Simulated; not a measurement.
# GeTe: response to strain

GeTe is deformed so: z strained by +4 % at fixed volume. What stress and forces result, by LAPW, PAW and all-electron datasets made for the crystal?

Program: an electronic-structure code. Level of theory: DFT PBEsol, scalar-relativistic. These are calculated values, not measurements.

### 1 Starting point

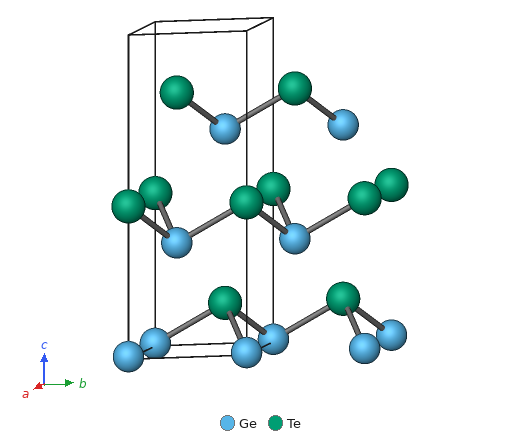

The starting structure, seen slightly off an axis (germanium blue, tellurium teal). 1×2×1 cells are drawn. Atoms on the faces are drawn again on the opposite ones. The cell drawn here is the conventional one, which holds 3 of the cells typed in the input.

Coordinates:

```
Ge Te
1.0
     2.09449    1.20926    3.67903
    -2.09449    1.20926    3.67903
     0.00000   -2.41851    3.67903
Ge Te
1 1
Direct
  0.00778 0.00778 0.00778
  0.47122 0.47122 0.47122
```

Atoms are numbered in the order of the input: Ge1, Te2.

### 2 The deformed structure

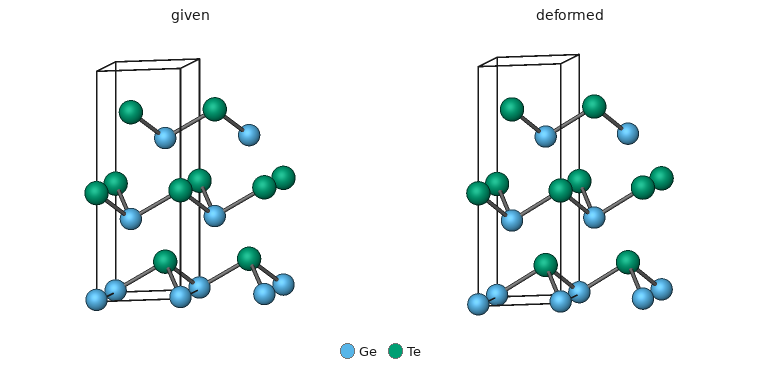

Given and deformed, at one scale.

Space group R3m before, R3m after.

### 3 All-electron LAPW

Input file input.yaml:

```yaml
crystal:
  lattice:
    - [2.0538197507, 1.1857733859, 3.8261868162]
    - [-2.0538197507, 1.1857733859, 3.8261868162]
    - [0.0, -2.3715467718, 3.8261868162]
  atoms:
    - { symbol: Ge, position: [0.00777681, 0.00777681, 0.00777681] }
    - { symbol: Te, position: [0.47122319, 0.47122319, 0.47122319] }
kpoints:
  mp_grid: { grid: [9, 9, 9] }
scf:
  occupations: { method: fermi_dirac, width: 0.03 }
hamiltonian:
  xc: pbesol
  pseudopotentials: { kind: all_electron, lapw: { basis_error: 0.00025 } }
output:
  forces: true
  stress: true
  eigenvalues: true
```

Launch:

```console
dft run input.yaml --threads 1 --pin off --max-ram 2048MiB --backend cpu --events-out ev --progress --plain --runs-dir out
```

Log (excerpt; [...] marks lines left out):

```text
LAPW: plane waves up to 8.509 Å⁻¹, error target 2.5e-4 eV per atom; small_component_spin mean_spin; Ge in spheres of 1.375 Å, 22 of its electrons in bands, Dirac shells []; Te in spheres of 1.428 Å, 24 of its electrons in bands, Dirac shells []
[...]
Pseudopotentials: kind: all_electron
Pseudopotential: Ge, LAPW, valence charge 22, Koelling and Harmon's equation, gaussian nucleus
Pseudopotential: Te, LAPW, valence charge 24, Koelling and Harmon's equation, gaussian nucleus
Functional definition: PBEsol
[...]
Crystal: 2 atoms, lattice volume = 55.909 Å³
Basis set: ecut = 275.8315402709992 eV, 581 PW (Γ), FFT grids on a1−a3, a2−a3, a3, exchange–correlation at level 2
Bands: 28, of which v1, the nominal top of the filled ones, is band 23 counted from 1 (22 counted from 0)
Symmetry: 6 space group operations
Space group: R3m (ITA 160), of the structure as read, at distance tolerance 3.8e-5 Å
k-points: 85 of 729 (time reversal used)
[...]
SCF iter   1: F=—  HF=-241880.943985 eV  |F-HF|=—  |Δ(HF+E_count)|=         —  Δρ=1.21e-2  dr2=7.32e-2  ethr=1.58e-4  ⟨swp⟩=3.0  Hψ=15730  notcnv=0
[...]
the basis was enlarged: its passes take 345.2 KiB over the memory plan, 1 of 1 planned eigensolver slots
[...]
SCF iter   7: F=-241880.928737 eV  HF=-241880.928737 eV  |F-HF|=6.05e-9  |Δ(HF+E_count)|=   9.48e-8  Δρ=5.08e-6  dr2=1.05e-8  ethr=4.10e-10  ⟨swp⟩=2.3  Hψ=7051  notcnv=0
[...]
SCF converged after 7 iterations
Free energy (F): -241880.928737 eV
[...]
E sigma→0 (E₀):  -241880.928711 eV
Entropy (-TS):   -0.000053 eV (-0.026 meV/atom)
Fermi energy:    10.756998 eV
[...]
--- Forces (eV/Å), atoms counted from 1 ---
  atom   1  Ge     0.00000000     0.00000000    -0.00827833
  atom   2  Te     0.00000000    -0.00000000     0.00827996
[...]
--- Stress (GPa, compression-positive) ---
       -0.332323      -0.000000      -0.000000
       -0.000000      -0.332323      -0.000000
       -0.000000      -0.000000      -2.919552
  P = ⅓ Tr σ = -1.1947 GPa (-11.947 kbar)
--- Band table (eV; the first three rows and the last of 85) ---
[...]
```

Run time: 48 s. Hardware: 1 thread of Arm Neoverse V1, shared host; peak memory 0.46 GiB.

This run gives: pressure -1.19 GPa; gap on the k mesh 0.28 eV (an odd mesh misses the zone boundary); largest force 0.008 eV/Å.

### 4 PAW on the default files

input.yaml: that of step 3 with these lines changed.

```diff
@@ -14,3 +14,3 @@
   xc: pbesol
-  pseudopotentials: { kind: all_electron, lapw: { basis_error: 0.00025 } }
+  pseudopotentials: { kind: paw }
 output:
@@ -19 +19,2 @@
   eigenvalues: true
+  efg: { contact_densities: true }
```

Launch:

```console
dft run input.yaml --threads 1 --pin off --max-ram 2048MiB --backend cpu --events-out ev --progress --plain --runs-dir out
```

Log (excerpt; [...] marks lines left out):

```text
Te: output.efg is read without spin–orbit coupling, which moves field gradients at and beside such atoms by some per cent and up to a factor of two; PAW files take it under magnetization.noncollinear and magnetization.spin_orbit
[...]
Pseudopotentials: kind: paw
Pseudopotential: Ge, paw, valence charge 14, recommended cutoff 420 eV (normal)
Pseudopotential: Te, paw, valence charge 16, recommended cutoff 420 eV (normal)
Functional definition: PBEsol
[...]
Crystal: 2 atoms, lattice volume = 55.909 Å³
Basis set: ecut = 420 eV, 1111 PW (Γ), exchange–correlation on 64×64×64 points (8 copies of the dense FFT grid, shifted against one another)
Bands: 19, of which v1, the nominal top of the filled ones, is band 15 counted from 1 (14 counted from 0)
Symmetry: 6 space group operations
Space group: R3m (ITA 160), of the structure as read, at distance tolerance 3.8e-5 Å
[...]
SCF iter   6: F=-11155.152524 eV  HF=-11155.152524 eV  |F-HF|=1.33e-8  |Δ(HF+E_count)|=   3.69e-8  Δρ=5.88e-6  dr2=1.02e-8  ethr=3.33e-10  ⟨swp⟩=6.3  Hψ=7168  notcnv=0
[...]
SCF converged after 6 iterations
Free energy (F): -11155.152524 eV
[...]
E sigma→0 (E₀):  -11155.152498 eV
Entropy (-TS):   -0.000052 eV (-0.026 meV/atom)
Fermi energy:    8.969352 eV
[...]
--- Forces (eV/Å), atoms counted from 1 ---
  atom   1  Ge    -0.00000000    -0.00000000    -0.00918238
  atom   2  Te     0.00000000     0.00000000     0.00918707
[...]
--- Stress (GPa, compression-positive) ---
       -0.342958      -0.000000      -0.000000
       -0.000000      -0.342958      -0.000000
       -0.000000      -0.000000      -2.930905
  P = ⅓ Tr σ = -1.2056 GPa (-12.056 kbar)
--- Band table (eV; the first three rows and the last of 85) ---
  k-point 0: bands = ["-28.1694", "-28.1694", "-28.1588", "-28.1588", "-28.1548", "-16.0280", "-16.0280", "-16.0165", "-16.0165", "-16.0125", "-4.3815", "3.6137", "6.5054", "7.2705", "7.2705", "11.1264", "11.8674", "11.8674", "14.8446"]
[...]
```

It took 9.8 s on 1 thread of Arm Neoverse V1, shared host; peak memory 0.45 GiB.

Read from it: pressure -1.21 GPa; gap on the k mesh 0.28 eV (an odd mesh misses the zone boundary); largest force 0.009 eV/Å.

### 5 All-electron PAW on datasets made for the crystal

input.yaml: that of step 4 with these lines changed.

```diff
@@ -14,3 +14,3 @@
   xc: pbesol
-  pseudopotentials: { kind: paw }
+  pseudopotentials: { kind: all_electron, datasets: crystal }
 output:
```

Launch:

```console
dft run input.yaml --threads 1 --pin off --max-ram 2048MiB --backend cpu --events-out ev --progress --plain --runs-dir out
```

Log (excerpt; [...] marks lines left out):

```text
[...]
Te: output.efg is read without spin–orbit coupling, which moves field gradients at and beside such atoms by some per cent and up to a factor of two; PAW files take it under magnetization.noncollinear and magnetization.spin_orbit
[...]
Pseudopotentials: kind: all_electron
Pseudopotential: Ge, paw, valence charge 14, recommended cutoff 140 eV (normal), Koelling and Harmon's equation, gaussian nucleus
Pseudopotential: Te, paw, valence charge 16, recommended cutoff 140 eV (normal), Koelling and Harmon's equation, gaussian nucleus
Functional definition: PBEsol
[...]
Crystal: 2 atoms, lattice volume = 55.909 Å³
Basis set: ecut = 140 eV, 205 PW (Γ), exchange–correlation on 40×40×40 points (8 copies of the dense FFT grid, shifted against one another)
Bands: 9, of which v1, the nominal top of the filled ones, is band 5 counted from 1 (4 counted from 0)
Symmetry: 6 space group operations
[...]
--- Forces (eV/Å), atoms counted from 1 ---
  atom   1  Ge     0.00000000    -0.00000000    -0.00848546
  atom   2  Te     0.00000000     0.00000000     0.00846914
[...]
--- Stress (GPa, compression-positive) ---
       -0.332578      -0.000000      -0.000000
       -0.000000      -0.332578      -0.000000
       -0.000000      -0.000000      -2.920113
  P = ⅓ Tr σ = -1.1951 GPa (-11.951 kbar)
  It holds what live shells' own plane waves past their cutoff add
--- PAW observables at the nuclei: V_zz in 10²¹ V/m², potentials from the cell's mean, atoms counted from 1 ---
  atom   1  Ge V_zz =    -1.217308   η = 0.0000   by run symmetry: allowed
            electrostatic potential = -4320.281211 V   contact ρ = 209963.115871 e/Å³
  atom   2  Te V_zz =    -2.248429   η = 0.0000   by run symmetry: allowed
            electrostatic potential = -8645.141055 V   contact ρ = 1466493.713375 e/Å³
--- Band table (eV; the first three rows and the last of 85) ---
  k-point 0: bands = ["-2.5941", "5.4017", "8.2921", "9.0578", "9.0578", "12.9148", "13.6554"]
[...]
```

It took 9.6 s on 1 thread of Arm Neoverse V1, shared host; peak memory 0.49 GiB.

Read from it: pressure -1.20 GPa; gap on the k mesh 0.28 eV (an odd mesh misses the zone boundary); largest force 0.008 eV/Å; Vzz Ge1 -1.22 (η = 0.00), Te2 -2.25 (η = 0.00) (10²¹ V/m²).

### 6 Stress and forces compared

Stress (GPa, compression positive):

| method | xx | yy | zz | yz | xz | xy |
| --- | --- | --- | --- | --- | --- | --- |
| LAPW | -0.33 | -0.33 | -2.92 | 0.00 | 0.00 | 0.00 |
| PAW | -0.34 | -0.34 | -2.93 | 0.00 | 0.00 | 0.00 |
| crystal datasets | -0.33 | -0.33 | -2.92 | 0.00 | 0.00 | 0.00 |

Forces (eV/Å):

| atom | LAPW x | LAPW y | LAPW z | PAW x | PAW y | PAW z | crystal datasets x | crystal datasets y | crystal datasets z |
| --- | --- | --- | --- | --- | --- | --- | --- | --- | --- |
| Ge1 | 0.000 | 0.000 | -0.008 | 0.000 | 0.000 | -0.009 | 0.000 | 0.000 | -0.008 |
| Te2 | 0.000 | 0.000 | 0.008 | 0.000 | 0.000 | 0.009 | 0.000 | 0.000 | 0.008 |

| method | pressure (GPa) | gap on the k mesh (eV) | largest force (eV/Å) | Vzz Ge1 (10²¹ V/m²) | Vzz Te2 (10²¹ V/m²) | SCF cycles | time |
| --- | --- | --- | --- | --- | --- | --- | --- |
| LAPW | -1.19 | 0.28 | 0.008 | – | – | 7 | 48 s |
| PAW | -1.21 | 0.28 | 0.009 | – | – | 6 | 9.8 s |
| crystal datasets | -1.20 | 0.28 | 0.008 | -1.22 | -2.25 | 8 | 9.6 s |

### 7 What came out

| quantity | value |
| --- | --- |
| pressure | LAPW -1.19, PAW -1.21, crystal datasets -1.20 GPa |
| largest shear or deviatoric stress (LAPW) | 1.72 GPa |

**Reading.** The largest part of the stress beyond the pressure is 1.72 GPa in size, in the zz component; the atoms are carried along and not relaxed. No run of the undeformed cell stands beside it, so the pressure and stress hold what the given cell had before the change. PAW: stress within 0.01 GPa of LAPW. Crystal datasets: stress within 0.01 GPa of LAPW. Spin-orbit coupling is left out, though the cell holds Te.
